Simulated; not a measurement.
Ni

```cif
data_structure
_symmetry_space_group_name_H-M 'P 1'
_symmetry_Int_Tables_number 1
_cell_length_a 2.4403
_cell_length_b 2.4403
_cell_length_c 3.4978
_cell_angle_alpha 90.000
_cell_angle_beta 90.000
_cell_angle_gamma 90.000
_cell_volume 20.83
loop_
_atom_site_label
_atom_site_type_symbol
_atom_site_fract_x
_atom_site_fract_y
_atom_site_fract_z
_atom_site_occupancy
Ni1 Ni 0.00000 0.00000 0.00000 1
Ni2 Ni 0.50000 0.50000 0.50000 1
```

Space group I4/mmm; changed on purpose from its base cell (uniaxial strain along c, a, b and atoms relaxed: +1.0 %); spin-polarised.

The calculation used DFT PBEsol, scalar-relativistic, plane waves, PAW.

In a PAW calculation such maps are meaningful between the atoms, not at the nuclei.

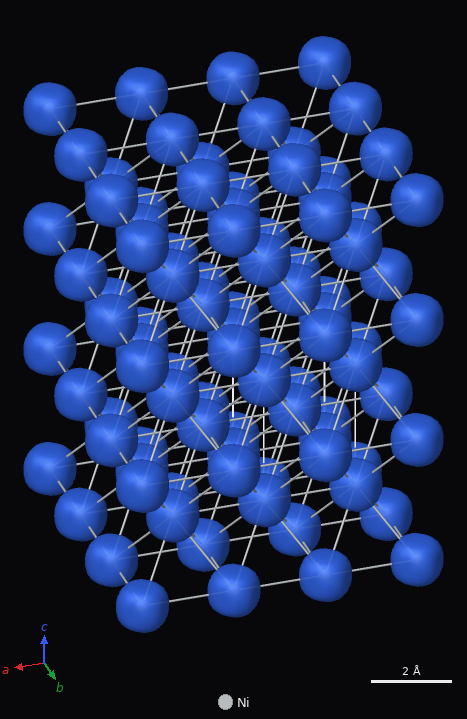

Figure 1. Isosurfaces of the spin density (up minus down) at +0.1 (blue) and −0.1 e/Å³ (red), seen at an oblique angle. Sticks mark near contacts.

> Which atoms carry the moments, and with what signs?

The largest spin moments sit on Ni: +0.7 μB (×2) in one cell of 2 atoms: parallel moments (a ferromagnetic arrangement) in this solution. The cell of the calculation (2 atoms) carries 1.3 μB of net spin moment. Only one sign reaches the isovalue.

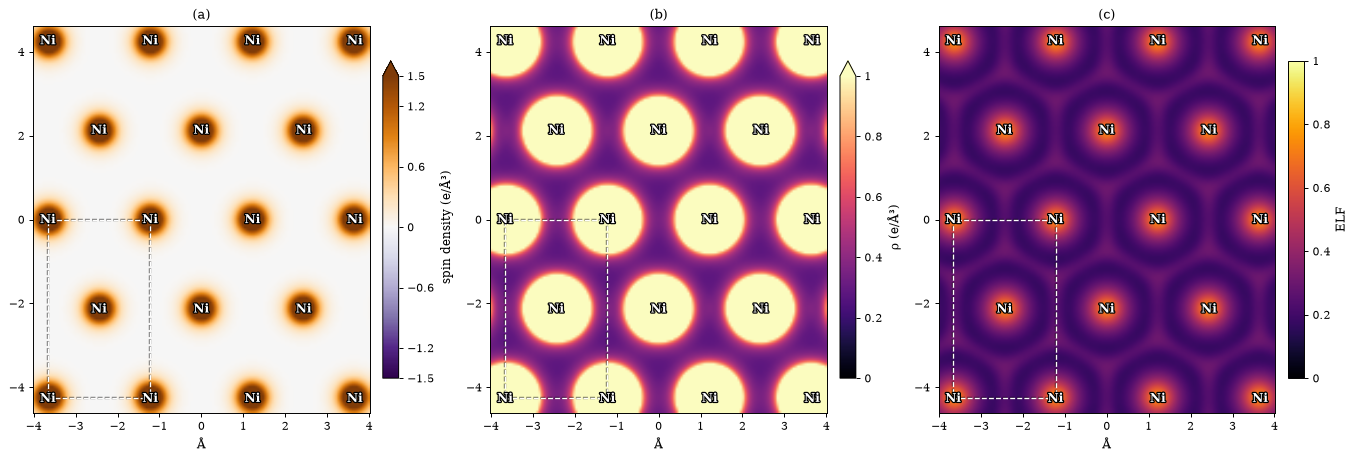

Figure 2. (a) magnetisation density (up minus down); (b) valence electron density; (c) ELF on the (101̄) plane of the conventional cell.

> What does the map show?

- The plane passes through Ni nuclei.
- Ni–Ni (2.44 Å): the density is about 0.35 e/Å³ at the midpoint; the ELF is about 0.25 at the midpoint (no shared electron pair shows on this line).
- Between the atoms the lowest density in this plane is 0.28 e/Å³.
- The features right at Ni lie inside the PAW spheres, where the map follows smoothed inner orbitals and isn't to be read closely.

> Metal or insulator at this level of theory?

It is gapless in this calculation (a metal or semimetal).

Cost: the PBEsol cell relaxation behind this (2 atoms in its input) took 3.2 min of wall time on one thread of Intel Xeon Platinum 8259CL (Skylake/Cascade Lake), with a peak memory of 0.86 GiB. The command was `dft run input.yaml --threads 1 --pin off --max-ram 2560MiB --backend cpu --events-out ev --progress --plain --runs-dir out`. The host was shared, and the program was a development build.
